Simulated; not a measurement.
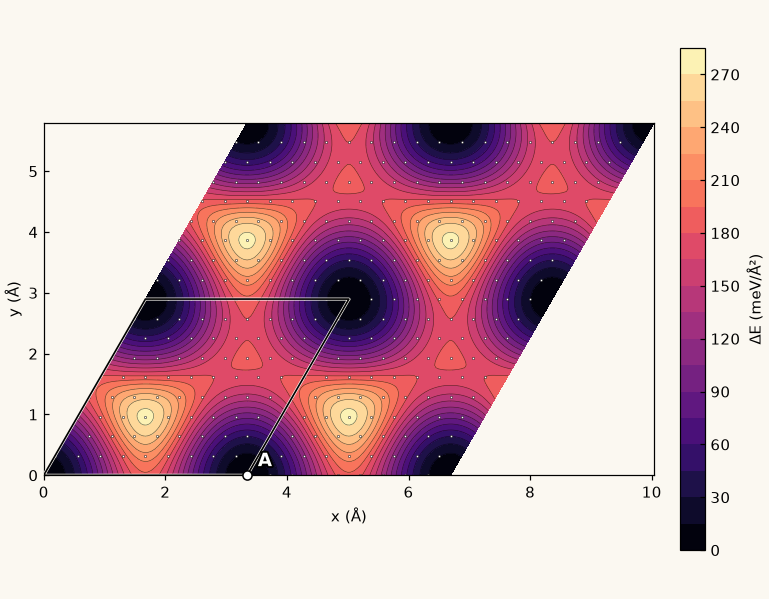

BAs (F-43m, No. 216; 6 atoms in the cell). Gamma surface: rigid slide across a plane, one fault a cell; the plane is (1 −1 1) of the conventional cell, and the faces at the cut hold As and B. Places are given modulo a cell vector. The map is drawn in real space over the plane of the slide. Nothing is relaxed (rigid halves, spacing across the cut fixed). The grid has 9 × 9 points; 19 points were computed and 62 follow by symmetry. All energies are given in meV/Å² relative to the lowest grid point. The band gap closes in part of the range. Theory: DFT LDA, scalar-relativistic, plane waves, PAW. Settings: cutoff 520 eV, k-mesh 9×9×4 in the order of the run's cell vectors, gaussian smearing 0.05 eV, no spin polarisation.

In the figure: filled contours, dots at the grid points, the outline of one cell of the 2 × 2 shown, the point A. Between grid points the surface is interpolated.

What is the easiest way out of the well at A, and how high is the barrier?

The easiest path leads from the well at (0/9, 0/9) of the cell vectors to its copy one period on. Its highest point lies about 179 meV/Å² above the bottom of the first well on the interpolated surface, at about (0.83, 0.58) of the cell vectors. The start is the relaxed structure and all else is held, so a fully relaxed path at this level can only be lower.

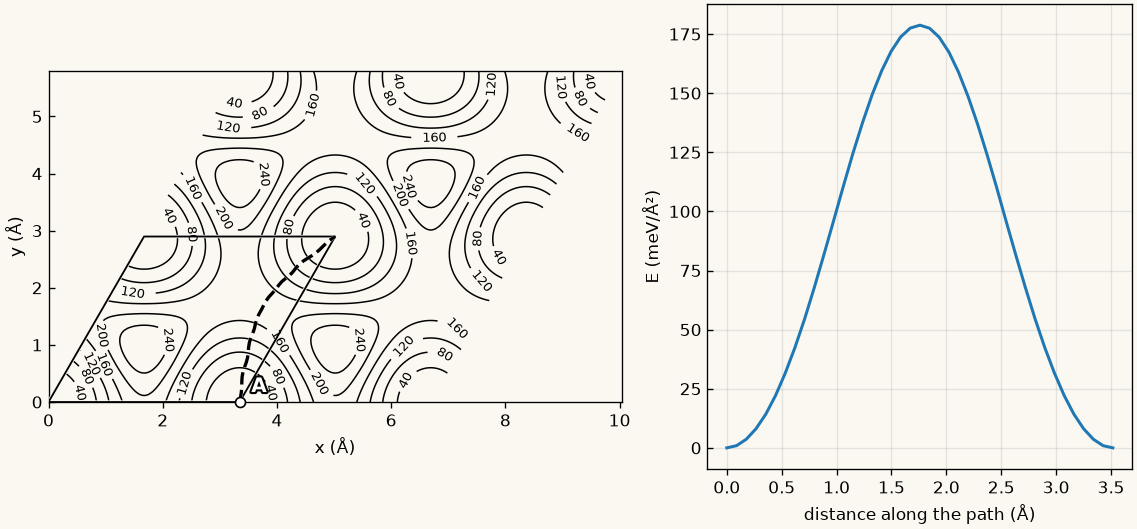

The picture shows contour lines labelled in meV/Å², a line along the lowest path, the outline of one cell of the 2 × 2 shown, the energy along the path at the right. Between grid points the surface is interpolated.

The run behind this (6 atoms in its input) took 13 min on 2 threads of Arm Neoverse N1. The command was `dft run input.yaml --threads 2 --pin off --max-ram 4096MiB --backend cpu --events-out ev --progress --plain --runs-dir out`. The host was shared, so the time is rough. The program was a development build.
